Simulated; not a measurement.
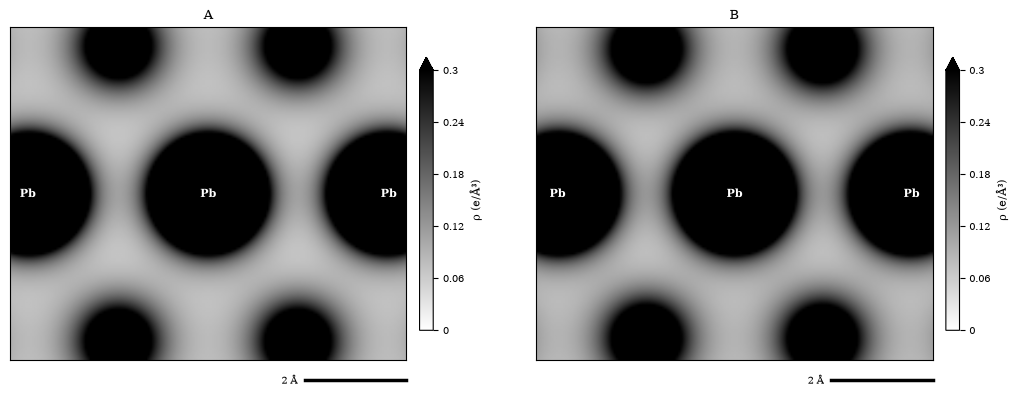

Pb. The valence electron density of two cells that differ in size, on the (100) plane of each (indices in the axes of the calculation cell), at one length scale and on one colour scale; one has 30.3 and the other 32.2 Å³ an atom.

Level of theory: DFT PBE+D3(BJ), scalar-relativistic, plane waves, PAW.

The larger cell:

```
Pb
1.0
     3.55790    0.00000    0.00000
    -1.77895    3.08123    0.00000
     0.00000    0.00000    5.86553
Pb
2
Cartesian
  0.0000 2.0542 1.4664
  1.7790 1.0271 4.3991
```

The smaller cell: a = 3.489 Å, b = 3.489 Å, c = 5.753 Å, α = 90.00°, β = 90.00°, γ = 120.00°.

Which is the denser cell? Describe the effect of the change.

Panel B is the smaller cell, by 6 % in volume. From the larger cell to the smaller, one Pb–Pb contact goes from 3.56 to 3.49 Å, and the density at its midpoint from 0.11 to 0.12 e/Å³; the pressure goes from −2.3 to 0.0 GPa.

Of two timed runs behind this (inputs of 2 atoms), the shorter took 23 s of wall time and the longer 35 s, on one thread of Intel Xeon Platinum 8259CL (Skylake/Cascade Lake), where recorded. Some hosts were shared with other jobs. The program was a development build.
